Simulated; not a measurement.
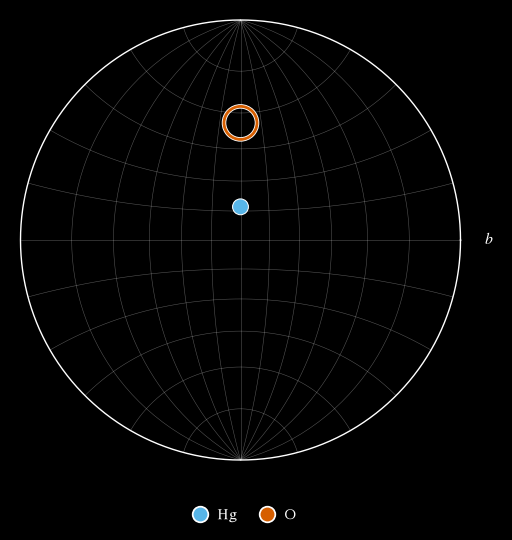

Crystal: HgO2, the end point of a relaxation at fixed volume with DFT r2SCAN, scalar-relativistic, plane waves, PAW. Directions from one oxygen atom at (0.128, 0, 0.687) to its bonded neighbours, in stereographic projection down c (filled: above the plane of the page or in it, open: below). Symmetry computed with spglib at a tolerance of 0.002 Å; standard conventional cell.

Neighbours are counted up to 2.42 Å for Hg, 1.53 Å for O.

```yaml
crystal:
  lattice:
    - [6.08878, 0.00000, 0.00000]
    - [0.00000, 4.24670, 0.00000]
    - [-2.96243, 0.00000, 3.73558]
  atoms:
    - { symbol: Hg, position: [0.00000, 0.00000, 0.00000] }
    - { symbol: O, position: [0.12766, 0.00000, 0.68730] }
    - { symbol: O, position: [0.37234, 0.50000, 0.31270] }
    - { symbol: Hg, position: [0.50000, 0.50000, 0.00000] }
    - { symbol: O, position: [0.62766, 0.50000, 0.68730] }
    - { symbol: O, position: [0.87234, 0.00000, 0.31270] }
```

**How many neighbours are there, and at what angles?**

2: 1 O at 1.47 Å, 1 Hg at 2.07 Å. Angles between bonds: 107° (1×).

**What is the site's symmetry in the crystal?**

Point group m (Cs), order 2: one mirror plane. In No. 12, C2/m this is Wyckoff position 4i.

Cost: the r2SCAN fixed-volume relaxation behind this (3 atoms in its input) needed 92 s of wall time on one thread of Arm Neoverse V1. Launch command: `dft run input.yaml --threads 1 --pin off --max-ram 2560MiB --backend cpu --events-out ev --progress --plain --runs-dir out`. The host was shared, so the time is rough. The program was a development build.
